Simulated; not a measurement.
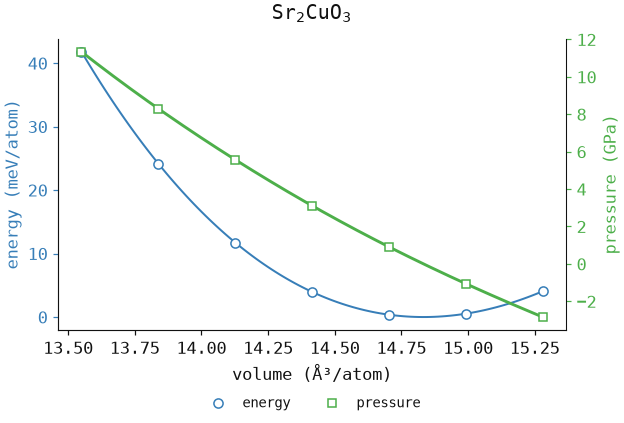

The plot gives the computed energy and pressure against volume for Sr₂CuO₃, space group Immm (No. 71).

Cell as given: a = 6.864 Å, b = 6.864 Å, c = 6.864 Å, α = 150.59°, β = 146.88°, γ = 44.87°; 6 atoms.

Method: plane-wave DFT, no spin polarisation; energies at scaled volumes of the given cell, shape and fractions fixed, counted from the fit's minimum, third-order Birch-Murnaghan fit. Level: PBE.

- k mesh: 10×10×10
- occupations: Fermi–Dirac
- smearing width: 0.05 eV
- potentials: built-in PAW
- wave cutoff: 420 eV
- density cutoff: 1680 eV

Tabulate the plotted points.

```json
{"volume (Å³/atom)": "13.55", "energy (meV/atom)": "41.78", "pressure (GPa)": "11.34"}
{"volume (Å³/atom)": "13.84", "energy (meV/atom)": "24.15", "pressure (GPa)": "8.30"}
{"volume (Å³/atom)": "14.13", "energy (meV/atom)": "11.73", "pressure (GPa)": "5.57"}
{"volume (Å³/atom)": "14.41", "energy (meV/atom)": "3.96", "pressure (GPa)": "3.11"}
{"volume (Å³/atom)": "14.70", "energy (meV/atom)": "0.36", "pressure (GPa)": "0.91"}
{"volume (Å³/atom)": "14.99", "energy (meV/atom)": "0.53", "pressure (GPa)": "-1.06"}
{"volume (Å³/atom)": "15.28", "energy (meV/atom)": "4.06", "pressure (GPa)": "-2.84"}
```

Caveats: the atomic fractions, and in a volume scan the shape, are frozen while scaling, which makes layered, chain and framework solids too stiff.

Run time: the PBE equation of state behind this (6 atoms in its input) took 84 s on 2 threads of Arm Neoverse V2. The host was shared, and the program was a development build.
